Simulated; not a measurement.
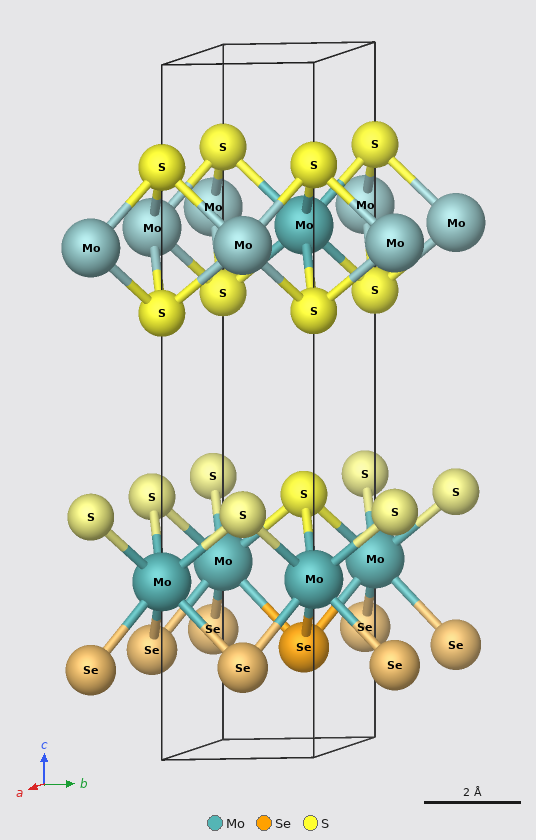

Ball-and-stick representation of a periodic structure, projected slightly off an axis. The frame is the conventional unit cell; atoms at its boundary are shown with their periodic copies. Atoms of adjacent cells appear where they bond to atoms in the box, in fainter colours. Cell: a = 3.22 Å, b = 3.22 Å, c = 14.79 Å, α = 90.00°, β = 90.00°, γ = 120.00°.

Its origin is a structure listed in the Materials Project. Earlier steps of the study may have refined or changed the cell and positions. It was run through an electronic-structure code as a DFT input.

State composition, symmetry and coordination.

The structure is one of Mo$_{2}$SeS$_{3}$. It is primitive hexagonal, space group P3m1 (No. 156). Counting shared atoms by their share gives 2 Mo, 1 Se, 3 S, or 6 atoms. Se is linked to three Mo in a trigonal pyramidal arrangement at about 2.5 Å. Each S atom is coordinated by three Mo in a trigonal pyramidal arrangement at about 2.4 Å. Mo takes two kinds of site: 1b with six S in a trigonal prismatic arrangement at about 2.4 Å; 1a with three Se and three S in a trigonal prismatic arrangement (about 2.5 Å to Se, 2.4 Å to S). Not all metal-metal contacts are counted. The bonds build MoS2 and MoSeS layers parallel to (001).

Setup: DFT PBE, scalar-relativistic, plane waves, PAW; an energy cutoff of 420 eV, Brillouin-zone sampling on a 12×12×2 mesh, Gaussian smearing of 0.02 eV, no spin polarisation.

Predict the gap.

A semiconductor at this level, with a gap of 1.12 eV, indirect.

What are the atomic charges by Bader's partition?

Mo +1.10 to +1.25 e; Se -0.46 e; S -0.63 e.

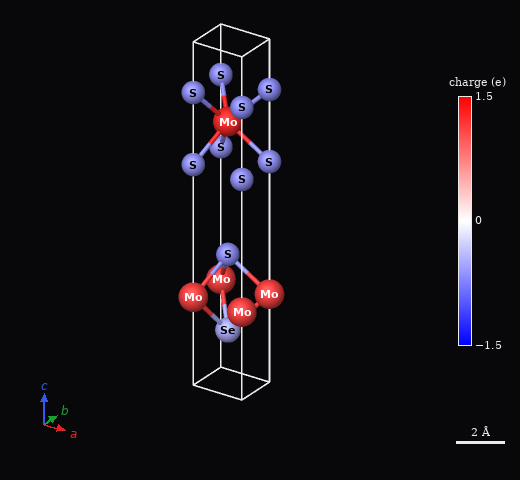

The atoms coloured by those charges. The run's cell of 6 atoms is drawn.

Do the forces and the stress vanish for this geometry?

Yes. All forces vanish to within 0.01 eV/Å. The pressure is 0.0 GPa, close to zero.

Timing: the PBE single point behind this (6 atoms in its input) took 4.8 min of wall time on one thread of Arm Neoverse N1, with a peak memory of 0.68 GiB. The command was `dft run input.yaml --threads 1 --pin off --max-ram 2560MiB --backend cpu --events-out ev --progress --plain --runs-dir out`. The host was shared, and the program was a development build.
